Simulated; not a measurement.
## In15GaP16 (charge +1): geometry relaxation (part 1 of 3)

System: In15GaP16 (defect cell, 32 atoms in the cell, total charge +1).
Method: DFT PBE, scalar-relativistic, plane waves, PAW, spin-polarised.

The structure derives from a Materials Project entry. It belongs to a series of runs on one base structure; here: Ga on a In site (a), charge +1, atoms relaxed at the host's cell.

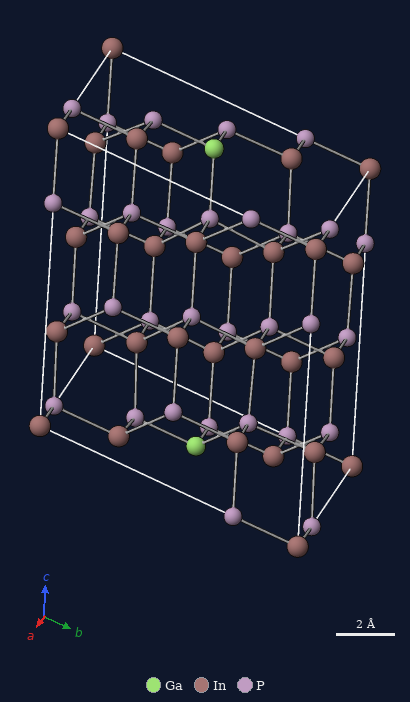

Figure 1. The structure as given in the input (ball-and-stick view of the cell of the calculation, seen slightly off an axis). Near neighbours in the crystal (not all of them lie inside the picture): Ga has 4 P at 2.44 Å; In has 4 P at 2.58 to 2.60 Å; P has 1 Ga at 2.44 Å and 3 In at 2.60 Å; P has 4 In at 2.58 to 2.60 Å.

### Key numbers

```json
{"quantity": "outcome", "value": "converged"}
{"quantity": "electrons treated", "value": "287"}
{"quantity": "free energy", "value": "−99855.5892 eV"}
{"quantity": "Fermi energy", "value": "5.953 eV"}
{"quantity": "gap on the k-point mesh", "value": "none (metallic)"}
{"quantity": "net moment of the cell", "value": "0.00 μB"}
{"quantity": "integrated absolute moment", "value": "0.00 μB"}
{"quantity": "final volume", "value": "846.74 Å³"}
{"quantity": "largest force (length of the vector) at the end", "value": "0.019 eV/Å"}
{"quantity": "hardware", "value": "4 threads of Arm Neoverse V1, 24 GiB of memory available, shared host"}
{"quantity": "wall time", "value": "5.2 min (CPU time 21 min)"}
{"quantity": "peak memory", "value": "3.5 GiB"}
```

### Notes

The program warns: starting moments were lost or changed.

### The input
```yaml
crystal:
  lattice:
    - [-5.9597880289, 5.9597880289, 5.9597880289]
    - [5.9597880289, -5.9597880289, 5.9597880289]
    - [5.9597880289, 5.9597880289, -5.9597880289]
  atoms:
    - { symbol: Ga, position: [0.5, 0.5, 0.0], spin: 0.2 }
    - { symbol: In, position: [0.5, 0.7482702915, 0.7527700129] }
    - { symbol: In, position: [0.5, 0.0, 0.5] }
    - { symbol: In, position: [0.7482702915, 0.2527700129, 0.0] }
    - { symbol: In, position: [0.5, 0.2527700129, 0.2482702915] }
    - { symbol: In, position: [0.7482702915, 0.5, 0.7527700129] }
    - { symbol: In, position: [0.7472299871, 0.7472299871, 0.4955002787] }
    - { symbol: In, position: [0.0, 0.0, 0.0] }
    - { symbol: In, position: [0.7472299871, -0.0044997213, 0.2472299871] }
    - { symbol: In, position: [0.0044997213, 0.2517297085, 0.7517297085] }
    - { symbol: In, position: [0.0, 0.5, 0.5] }
    - { symbol: In, position: [0.2527700129, 0.7482702915, 0.0] }
    - { symbol: In, position: [-0.0044997213, 0.7472299871, 0.2472299871] }
    - { symbol: In, position: [0.2517297085, 0.0044997213, 0.7517297085] }
    - { symbol: In, position: [0.2517297085, 0.2517297085, 0.5044997213] }
    - { symbol: In, position: [0.2527700129, 0.5, 0.2482702915] }
    - { symbol: P, position: [0.2639595989, 0.5, 0.0], spin: 0.2 }
    - { symbol: P, position: [0.2507894775, 0.7524341817, 0.7507894775] }
    - { symbol: P, position: [0.2475658183, -0.0016447042, 0.4983552958] }
    - { symbol: P, position: [0.5, 0.2639595989, 0.0], spin: 0.2 }
    - { symbol: P, position: [0.2507894775, 0.2507894775, 0.2524341817] }
    - { symbol: P, position: [0.5, 0.5, 0.7639595989], spin: 0.2 }
    - { symbol: P, position: [0.5, 0.7492105225, 0.5016447042] }
    - { symbol: P, position: [0.7492105225, 0.0016447042, 0.0] }
    - { symbol: P, position: [0.5, 0.0016447042, 0.2492105225] }
    - { symbol: P, position: [0.7524341817, 0.2507894775, 0.7507894775] }
    - { symbol: P, position: [0.7492105225, 0.5, 0.5016447042] }
    - { symbol: P, position: [0.0016447042, 0.7492105225, 0.0] }
    - { symbol: P, position: [0.7360404011, 0.7360404011, 0.2360404011], spin: 0.2 }
    - { symbol: P, position: [-0.0016447042, -0.0016447042, 0.7475658183] }
    - { symbol: P, position: [-0.0016447042, 0.2475658183, 0.4983552958] }
    - { symbol: P, position: [0.0016447042, 0.5, 0.2492105225] }
  host:
    lattice:
      - [0.0, 2.9798940145, 2.9798940145]
      - [2.9798940145, 0.0, 2.9798940145]
      - [2.9798940145, 2.9798940145, 0.0]
    atoms:
      - { symbol: In, position: [0.0, 0.0, 0.0] }
      - { symbol: P, position: [0.25, 0.25, 0.25] }
total_charge: 1
basis:
  ecutwfc: 420
  xc_grid: 2
kpoints:
  mp_grid: { grid: [4, 4, 4], shift: [0.5, 0.5, 0.5] }
hamiltonian:
  xc: pbe
scf:
  occupations: { method: gaussian, width: 0.02 }
output:
  forces: true
  stress: false
  eigenvalues: true
  populations: true
  charged_corrections:
    defect_position: [0.5, 0.5, 0.0]
    epsilon: [[15.0794, 0.0, 0.0], [0.0, 15.0794, 0.0], [0.0, 0.0, 15.0794]]
  write_density: true
  write_potential: true
  elf: true
  volumetric_format: npy
magnetization:
  spin_polarized: true
relax:
  adjacent_minimum: "off"
  f_tol: 0.025
  max_steps: 45
```

Command:
```bash
dft run input.yaml --threads 4 --pin off --max-ram 8192MiB --backend cpu --events-out ev --progress --plain --runs-dir out
```

### What the program printed
```
Engine: dft, aarch64-unknown-linux-gnu
Pseudopotentials: kind: paw
Pseudopotential: Ga, paw, valence charge 13, recommended cutoff 420 eV (normal), Ga.paw
Pseudopotential: In, paw, valence charge 13, recommended cutoff 420 eV (normal), In.paw
Pseudopotential: P, paw, valence charge 5, recommended cutoff 420 eV (normal), P.paw
Functional definition: PBE
  parameter kappa = 0.804
  parameter beta = 0.06672455060314922
  exchange = pbe_x(kappa = kappa, mu = beta*pi^2/3)
  correlation = pbe_c(beta = beta)
Crystal: 32 atoms, lattice volume = 846.745 Å³
Basis set: ecut = 420 eV, 16487 PW (Γ), exchange–correlation on 144×144×144 points (8 copies of the dense FFT grid, shifted against one another)
Bands: 176, of which v1, the nominal top of the filled ones, is band 144 counted from 1 (143 counted from 0)
Symmetry: 24 space group operations
Space group: I-43m (ITA 217), of the structure as read, at distance tolerance 9.5e-5 Å
Magnetic group: BNS 217.78 (UNI 1580), of the structure as read, at distance tolerance 9.5e-5 Å
k-points: 6 of 64 (time reversal used)
Non-local potential: Ga, projectors of the file, l = 0: 2, l = 1: 2, l = 2: 3, l = 3: 1
Non-local potential: In, projectors of the file, l = 0: 2, l = 1: 2, l = 2: 2, l = 3: 2
Non-local potential: P, projectors of the file, l = 0: 2, l = 1: 2, l = 2: 2
PAW form: soft (Blöchl's): semilocal exchange-correlation on the pseudo side does not see the compensation charge
PAW one-centre angular grid: Ga, 590 points (default); XC on 64 Gauss nodes
PAW one-centre angular grid: In, 590 points (default); XC on 64 Gauss nodes
PAW one-centre angular grid: P, 110 points (default); XC on 64 Gauss nodes
Initial density: superposition of atomic densities (chi_scale 0.1, normalization cell)
Starting moments: Σ|m| = 1 μB on 5 of 32 sites
Initial wavefunctions: pseudopotential atomic-orbital guess
Functional: x = pbe(κ = 0.804, μ = 0.2195149727645171), c = pbe(β = 0.06672455060314922)
SCF iter   1: F=—  HF=-99860.565537 eV  |F-HF|=—  |Δ(HF+E_count)|=         —  Δρ=1.97e-2 (↑1.85e-2 ↓1.97e-2)  dr2=1.87e1  dr2_m=9.58e-2  M=0.117 μB ∫|m|=0.227 μB  β_m=0.30  ethr=3.10e-3  ⟨swp⟩=7.2  Hψ=9440  notcnv=0  defer=48
preconditioner: auto → Resta (q_TF=auto, 2.278 Å⁻¹)  ε∞=3.9  [insulator: Δε(μ)=0.063 eV  Ē_g=12.802 eV  σ=0.020 eV  W_gap=0.74  n_scr=176 (ndim 8)  ℏωp=21.6 eV  f_vac=0.000  D(μ)=12.29/eV (n_scr^D=54)  ε∞_Penn≈3.9]
spin=Collinear: Resta preconditioning applied to the charge; magnetization (m = ρ↑ − ρ↓) channel mixes plain (no charge-response kernel on spin).
SCF iter   2: F=—  HF=-99857.262618 eV  |F-HF|=—  |Δ(HF+E_count)|=    3.30e0  Δρ=1.36e-2 (↑1.28e-2 ↓1.36e-2)  dr2=7.59e0  dr2_m=4.87e-2  M=0.102 μB ∫|m|=0.189 μB  β_m=0.30  ethr=3.10e-3  ⟨swp⟩=2.0  Hψ=2807  notcnv=0  defer=326
SCF iter   3: F=—  HF=-99855.546440 eV  |F-HF|=—  |Δ(HF+E_count)|=    1.72e0  Δρ=4.94e-3 (↑4.80e-3 ↓4.94e-3)  dr2=5.80e-1  dr2_m=2.48e-2  M=0.078 μB ∫|m|=0.151 μB  β_m=0.30  ethr=2.65e-3  ⟨swp⟩=3.0  Hψ=2644  notcnv=0  defer=326
SCF iter   4: F=—  HF=-99855.548335 eV  |F-HF|=—  |Δ(HF+E_count)|=   1.89e-3  Δρ=1.93e-3 (↑1.93e-3 ↓1.64e-3)  dr2=4.84e-2  dr2_m=1.27e-2  M=0.063 μB ∫|m|=0.124 μB  β_m=0.30  ethr=2.02e-4  ⟨swp⟩=3.5  Hψ=4229  notcnv=0  defer=330
SCF iter   5: F=—  HF=-99855.564683 eV  |F-HF|=—  |Δ(HF+E_count)|=   1.63e-2  Δρ=1.31e-3 (↑1.31e-3 ↓1.21e-3)  dr2=1.97e-2  dr2_m=6.55e-3  M=0.052 μB ∫|m|=0.103 μB  β_m=0.30  ethr=1.69e-5  ⟨swp⟩=2.1  Hψ=2337  notcnv=0  defer=330
SCF iter   6: F=—  HF=-99855.583854 eV  |F-HF|=—  |Δ(HF+E_count)|=   1.92e-2  Δρ=7.43e-4 (↑6.88e-4 ↓7.43e-4)  dr2=2.49e-3  dr2_m=3.39e-3  M=0.044 μB ∫|m|=0.086 μB  β_m=0.30  ethr=6.88e-6  ⟨swp⟩=2.1  Hψ=3565  notcnv=0  defer=330
SCF iter   7: F=—  HF=-99855.586604 eV  |F-HF|=—  |Δ(HF+E_count)|=   2.75e-3  Δρ=5.10e-4 (↑5.10e-4 ↓4.73e-4)  dr2=4.60e-4  dr2_m=1.78e-3  M=0.035 μB ∫|m|=0.070 μB  β_m=0.30  ethr=8.69e-7  ⟨swp⟩=2.0  Hψ=3570  notcnv=0  defer=330
Mixer restart at iter 7: flushing history
spin-set hold released at iteration 7 (site moments contracting): the magnetisation degrees of freedom join the quasi-Newton model from the next iteration; the mixer history was flushed
SCF iter   8: F=—  HF=-99855.587179 eV  |F-HF|=—  |Δ(HF+E_count)|=   5.75e-4  Δρ=3.60e-4 (↑3.60e-4 ↓3.52e-4)  dr2=2.24e-4  dr2_m=9.43e-4  M=0.029 μB ∫|m|=0.058 μB  β_m=0.65  ethr=1.60e-7  ⟨swp⟩=2.0  Hψ=3530  notcnv=0  defer=330
SCF iter   9: F=—  HF=-99855.588206 eV  |F-HF|=—  |Δ(HF+E_count)|=   1.03e-3  Δρ=4.98e-5 (↑4.98e-5 ↓4.42e-5)  dr2=3.00e-5  dr2_m=1.11e-5  M=0.009 μB ∫|m|=0.019 μB  β_m=0.62  ethr=7.79e-8  ⟨swp⟩=2.2  Hψ=3524  notcnv=0  defer=330
SCF iter  10: F=—  HF=-99855.588246 eV  |F-HF|=—  |Δ(HF+E_count)|=   3.99e-5  Δρ=2.50e-5 (↑2.50e-5 ↓2.16e-5)  dr2=8.32e-6  dr2_m=2.97e-6  M=0.006 μB ∫|m|=0.011 μB  β_m=0.73  ethr=5.44e-9  ⟨swp⟩=20.9  Hψ=23663  notcnv=0
SCF iter  11: F=—  HF=-99855.588269 eV  |F-HF|=—  |Δ(HF+E_count)|=   2.28e-5  Δρ=1.09e-5 (↑8.80e-6 ↓1.09e-5)  dr2=2.33e-6  dr2_m=4.38e-7  M=0.003 μB ∫|m|=0.005 μB  β_m=0.77  ethr=2.90e-9  ⟨swp⟩=12.1  Hψ=18931  notcnv=0
SCF iter  12: F=-99855.588274 eV  HF=-99855.588274 eV  |F-HF|=9.55e-8  |Δ(HF+E_count)|=   5.16e-6  Δρ=2.12e-6 (↑2.12e-6 ↓1.90e-6)  dr2=1.32e-7  dr2_m=1.94e-8  M=0.001 μB ∫|m|=0.001 μB  ethr=8.13e-10  ⟨swp⟩=12.0  Hψ=16598  notcnv=0
WARN: the starting moments were not kept: the SCF closed with an absolute magnetisation of 9.7e-4 μB, where they sum to 1 μB in size (5 sites). That is at most 0.1 of that sum. Measured as dr2_m measures the in/out step, that magnetisation stands 1.0e-8 eV from none, at or under the dr2_threshold of 1.6e-5 eV: it is no larger than a step whose dr2_m would equal this threshold. The system may hold no moment; this SCF shows only that its start led to no more than that. To try another start: raise the starting moments (crystal.atoms[].spin, magnetization.per_species, magnetization.initial_magnetization, or on a non-collinear deck that types none of these the spinor_matrix: blocks that start its atoms; where the total moment is fixed, keep their sum and leave initial_magnetization as it is; typed ones take the place of any that the run laid by itself, positive ones on a crystal's lanthanoids without a Hubbard term where scf.initial_density.shell_occupations: [] is typed) or, if the notice of its spin-set hold's release reads "site moments contracting" or "site moments show no strong build", lengthen the hold (scf.mixing.spin_hold: { on: { confirm: 4 } }). Each may lead to a state that holds a moment. A second SCF, from the converged charge density, with the starting moments and any scf.initial_density.shell_occupations laid on it anew, would have followed, and was not run: the deck does not ask for one (magnetization.retry_lost_moments is false, the default). To let it run, set magnetization.retry_lost_moments: true and run the deck again, where that key's refused combinations let it; where memory then withholds it, that run's warning says so.
SCF 1 converged in 12 iterations: F = -99855.588274 eV  dr2 = 1.32e-7
  greatest PAW one-centre occupation: 0.994 electrons in one spin orbital (limit 2), on the Ga atom at site 0 (counted from 0), in its partial waves of l = 2
relax step   1: F+E_penalty+E_count = -99855.58827440 eV  Δ(F+E_penalty+E_count) = +0.000e0 eV  max|allowed force component| = 3.595e-2 eV/Å  Δτ_max = 0.0000 Å  (12 SCF iters, dr2 threshold 1.56e-5 eV, accepted)
Initial density: handed on by an earlier stage of this run
Starting moments: Σ|m| = 1 μB on 5 of 32 sites; this step starts from the density that it was given
Initial wavefunctions: those handed on with the density
iter 1 solved again at ethr=2.53e-7 eV; its pass at ethr=3.10e-3 eV (dr2=7.27e-4 eV) is discarded
SCF iter   1: F=—  HF=-99855.589556 eV  |F-HF|=—  |Δ(HF+E_count)|=         —  Δρ=1.29e-4 (↑1.29e-4 ↓1.29e-4)  dr2=7.75e-4  dr2_m=3.39e-8  M=0.001 μB ∫|m|=0.001 μB  β_m=0.30  ethr=2.53e-7  ⟨swp⟩=3.0  Hψ=6054  notcnv=0  defer=334
preconditioner: auto → Resta (q_TF=auto, 2.278 Å⁻¹)  ε∞=3.7  [insulator: Δε(μ)=0.099 eV  Ē_g=13.089 eV  σ=0.020 eV  W_gap=0.72  n_scr=176 (ndim 8)  ℏωp=21.6 eV  f_vac=0.022  D(μ)=12.25/eV (n_scr^D=54)  ε∞_Penn≈3.7]
spin=Collinear: Resta preconditioning applied to the charge; magnetization (m = ρ↑ − ρ↓) channel mixes plain (no charge-response kernel on spin).
SCF iter   2: F=—  HF=-99855.589425 eV  |F-HF|=—  |Δ(HF+E_count)|=   1.30e-4  Δρ=8.69e-5 (↑8.69e-5 ↓8.65e-5)  dr2=2.77e-4  dr2_m=2.10e-8  M=0.000 μB ∫|m|=0.001 μB  β_m=0.53  ethr=2.53e-7  ⟨swp⟩=1.8  Hψ=2014  notcnv=0  defer=334
SCF iter   3: F=—  HF=-99855.589362 eV  |F-HF|=—  |Δ(HF+E_count)|=   6.31e-5  Δρ=2.01e-5 (↑2.01e-5 ↓1.99e-5)  dr2=1.53e-5  dr2_m=3.89e-9  M=0.000 μB ∫|m|=0.000 μB  β_m=0.67  ethr=9.64e-8  ⟨swp⟩=3.0  Hψ=3528  notcnv=0  defer=334
SCF iter   4: F=—  HF=-99855.589161 eV  |F-HF|=—  |Δ(HF+E_count)|=   2.01e-4  Δρ=5.67e-6 (↑5.67e-6 ↓5.49e-6)  dr2=1.48e-6  dr2_m=6.83e-10  M=0.000 μB ∫|m|=0.000 μB  β_m=0.68  ethr=5.33e-9  ⟨swp⟩=2.0  Hψ=3498  notcnv=0  defer=334
SCF iter   5: F=—  HF=-99855.589161 eV  |F-HF|=—  |Δ(HF+E_count)|=   2.04e-7  Δρ=2.18e-6 (↑2.18e-6 ↓2.17e-6)  dr2=1.84e-7  dr2_m=1.38e-10  M=0.000 μB ∫|m|=0.000 μB  β_m=0.67  ethr=5.17e-10  ⟨swp⟩=2.0  Hψ=3498  notcnv=0  defer=334
SCF iter   6: F=-99855.589161 eV  HF=-99855.589161 eV  |F-HF|=3.45e-8  |Δ(HF+E_count)|=   7.26e-8  Δρ=1.10e-6 (↑1.10e-6 ↓1.09e-6)  dr2=4.47e-8  dr2_m=4.16e-11  M=0.000 μB ∫|m|=0.000 μB  ethr=3.48e-11  ⟨swp⟩=17.0  Hψ=17489  notcnv=0
the starting moments were not kept: the SCF closed with an absolute magnetisation of 5.4e-5 μB, where they sum to 1 μB in size (5 sites). That is at most 0.1 of that sum. Measured as dr2_m measures the in/out step, that magnetisation stands 3.0e-11 eV from none, at or under the dr2_threshold of 1.0e-7 eV: it is no larger than a step whose dr2_m would equal this threshold.
SCF 2 converged in 6 iterations: F = -99855.589161 eV  dr2 = 4.47e-8
relax step   2: F+E_penalty+E_count = -99855.58916118 eV  Δ(F+E_penalty+E_count) = -8.868e-4 eV  max|allowed force component| = 1.877e-2 eV/Å  Δτ_max = 0.0040 Å  (6 SCF iters, accepted)
```

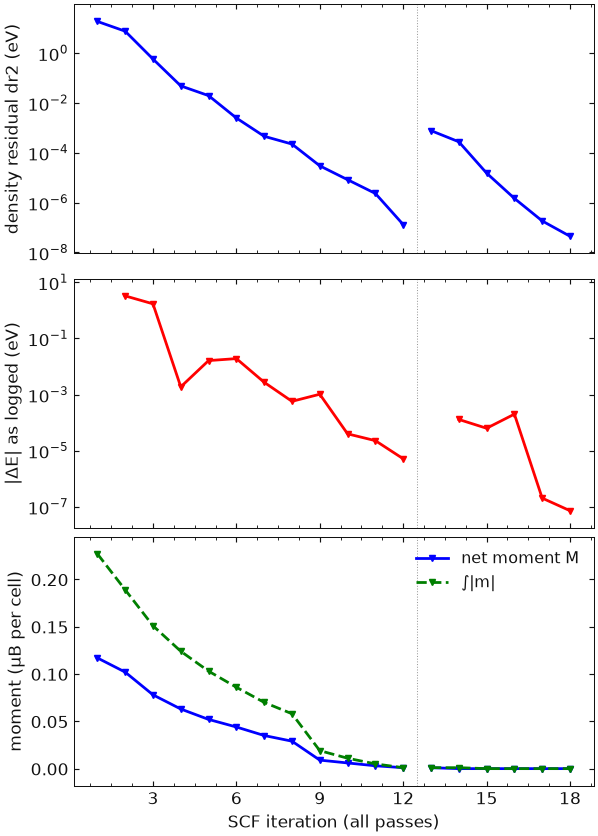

Figure 2. Convergence of the self-consistent field: density residual dr2, size of the energy change and magnetic moment against the SCF iteration. The dotted lines part the SCF passes of the relaxation: geometry steps, rejected trials and re-solves on a re-selected basis. The passes take 12 and 6 iterations. The net moment goes from 0.1 to 0.0 μB per cell, and ∫|m| falls to zero.

```
SCF converged after 6 iterations
Magnetization: 0.0000 μB (143.5000 up, 143.5000 down)
Absolute magnetization: 0.0001 μB (∫|ρ↑−ρ↓|, with the PAW one-centre terms)
Spin contamination: 0.0000 ħ² per cell (⟨S²⟩ above its minimum at these occupations)
```
